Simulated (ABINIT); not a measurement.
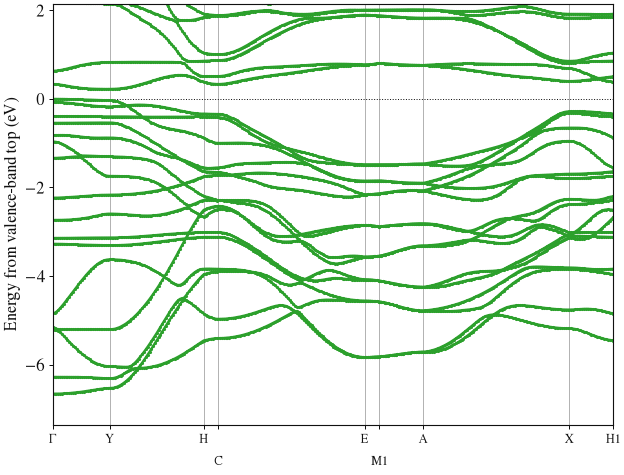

Band structure. Energies are counted from the top of the valence band. The path runs straight from each named point to the next.

This input was run:

```
# Datasets: ground state, then fixed potential
ndtset 2

# Pseudopotentials
pp_dirpath "./"
pseudos "Ti.GGA_PBE-JTH.xml, S.GGA_PBE-JTH.xml"

# Structure
acell 9.3496089742 6.3848176573 16.5311351657
rprim
     1.0000000000     0.0000000000     0.0000000000
     0.0000000000     1.0000000000     0.0000000000
    -0.1325504840     0.0000000000     0.9911762554
ntypat 2
znucl 22 16
natom 8
typat 1 1 2 2 2 2 2 2
xred
     0.7128000000     0.7500000000     0.8490000000
     0.2872000000     0.2500000000     0.1510000000
     0.1117000000     0.7500000000     0.3270000000
     0.8883000000     0.2500000000     0.6730000000
     0.2399000000     0.7500000000     0.9486000000
     0.7601000000     0.2500000000     0.0514000000
     0.5386000000     0.7500000000     0.3236000000
     0.4614000000     0.2500000000     0.6764000000
chkprim 0
chksymtnons 0
tolsym 1.0e-6

# Plane-wave basis
ecut 20.0
pawecutdg 40.0
pawxcdev 0

# Exchange and correlation
ixc -116133

# Bands and occupations
occopt 3
tsmear 0.05 eV

# SCF cycle
nstep 100

# Output
iomode 3
prtwf 0
prteig 0
prtebands 0
prtden1 1

# Dataset 1
kptopt1 1
ngkpt1 5 7 3
nshiftk1 1
shiftk1 0.0 0.0 0.0
nband1 36
tolvrs1 1.0e-9

# Dataset 2: bands along G-Y-H-C-E-M1-A-X-H1
iscf2 -2
getden2 1
nband2 42
nbdbuf2 4
tolwfr2 1.0e-11
kptopt2 -8
ndivsm2 8
prteig2 1
prtvol2 -3
kptbounds2
     0.0000000000     0.0000000000     0.0000000000
     0.0000000000     0.0000000000     0.5000000000
    -0.4707879007     0.0000000000     0.6103356454
    -0.5000000000     0.0000000000     0.5000000000
    -0.5000000000     0.5000000000     0.5000000000
    -0.5292120993     0.5000000000     0.3896643546
    -0.5000000000     0.5000000000     0.0000000000
    -0.5000000000     0.0000000000     0.0000000000
    -0.5292120993     0.0000000000     0.3896643546
```

System: TiS₃, space group P2_1/m (No. 11), 8 atoms in the cell.

Method: PBEsol, JTH PAW PBE v2.0, no spin polarisation, no spin-orbit coupling, 5×7×3 k mesh, 544 eV cutoff (ABINIT 10.8.3 (patched build)).

Read off the fundamental gap and say whether it is direct.

The material is gapped. The gap along this path is 0.22 eV, from the valence-band top at Γ to the conduction-band bottom at Y; the smallest direct gap, between Γ and Y, is only slightly larger at 0.25 eV. At Y the top valence band lies only 0.03 eV lower.

How much do the top valence band and the lowest conduction band disperse along the path?

The top valence band spans 1.5 eV and the lowest conduction band 0.6 eV.

What are the direct gaps at H1, A and Γ?

The direct gaps are 0.72 eV at H1, 2.23 eV at A and 0.34 eV at Γ.

How many bands meet at the valence-band top?

The top valence level at Γ is a single band, not degenerate (spin aside). The next level lies only 0.07 eV lower.

The PAW data sets were made with another functional. LDA, GGA and most meta-GGA functionals understate gaps. In reduced coordinates of the cell that was run, Y is (0, 0, 0.5), H is (−0.471, 0, 0.61), C is (−0.5, 0, 0.5), E is (−0.5, 0.5, 0.5), M1 is (−0.529, 0.5, 0.39), A is (−0.5, 0.5, 0), X is (−0.5, 0, 0) and H1 is (−0.529, 0, 0.39).

Run time: the PBEsol band structure behind this (8 atoms in its input) took 36 min on one thread of Arm Neoverse V1. Command: `abinit run.abi > log 2>&1`. The host was shared with other jobs.
